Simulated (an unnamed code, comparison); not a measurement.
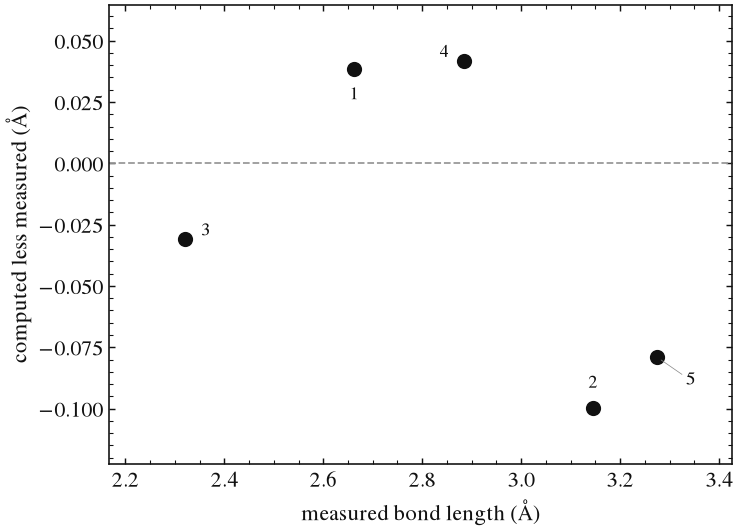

Plotted: comparison of calculated and measured values of the bond length for CuPbBiS₃ (orthorhombic aikinite), space group Pnma (No. 62). The deviations are plotted against the measured values. Points: 1 = S1(c)-Bi no.4; 2 = Bi-S3(c) no.10; 3 = Cu-S2(c) no.1; 4 = Pb-S2(c) no.6; 5 = Pb-S3(c) no.11.

How it was computed, with the unnamed code: density functional and related methods for the ideal system with static nuclei, beside a published experiment.

```
                setting   value
measurement temperature   300 K
                 method  PBEsol
            wave cutoff  420 eV
                 k mesh  4x10x4
```

The measurement: neutron powder diffraction, Rietveld; powder.

### How well does the calculation follow the measurement?

The mean deviation, computed less measured, is −0.026 Å and the mean absolute deviation 0.058 Å.

### Which value is missed most?

The largest miss is that of Bi-S3(c) no.10: 3.045 computed against 3.145 Å measured.

Notes kept with the whole set of runs made for this paper; some concern runs or levels that aren't shown here:
- Cells, moduli and phonons were computed without spin-orbit coupling.
- Plain PBE (with or without D3, U or spin-orbit coupling) is not among the levels shown.
- r2SCAN is not among the levels shown.

Timing: 5 of the runs behind this (unnamed code; inputs of 24 atoms) took 6.5 s to 12 min of wall time each (median 63 s), on 8 threads of AMD EPYC (Zen 3) or Intel Xeon 6975P-C (Granite Rapids). Of these: PBEsol single point, 6.5 s; PBEsol cell relaxation (2 runs), 63 s to 4.8 min each. Each time covers all that its run computed. The hosts were shared, so the times are rough. The unnamed code was a development build.
